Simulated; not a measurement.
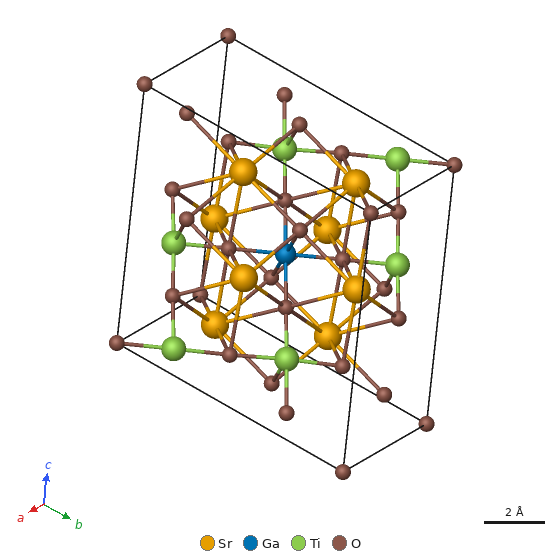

The figure gives a ball-and-stick picture of the atoms, viewed slightly off an axis. The frame is the supercell; atoms at its boundary are shown with their periodic copies. The host is SrTiO3, in a cell of 35 sites, and the cell is neutral.

**What kind of defect was put in?**

Gallium on a titanium site (a substitutional impurity). It is bonded to six O in an octahedral arrangement at about 2.0 Å.

Level of theory and settings: unnamed code, DFT PBEsol, scalar-relativistic, plane waves, PAW, 420 eV cutoff, the zone sampled with 3×3×3 points, Gaussian smearing of 0.02 eV, collinear spins.

**Does the cell have a net magnetic moment?**

No net moment in this solution.

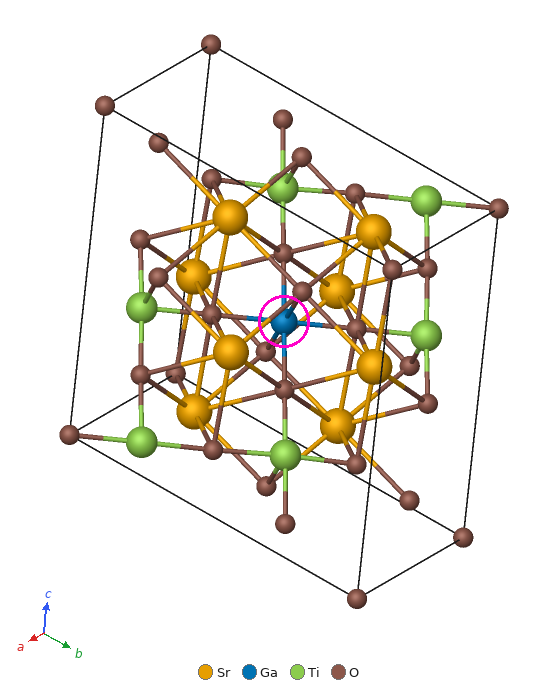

The same cell with a ring at the defect's site.

The atoms were relaxed in the host's cell with DFT PBEsol, scalar-relativistic, plane waves, PAW.

Timing: the PBEsol relaxation behind this (35 atoms in its input) took 2 min on 8 threads of Arm Neoverse V1, with a peak memory of 2.7 GiB. The machine was shared with other jobs. The program was a development build.
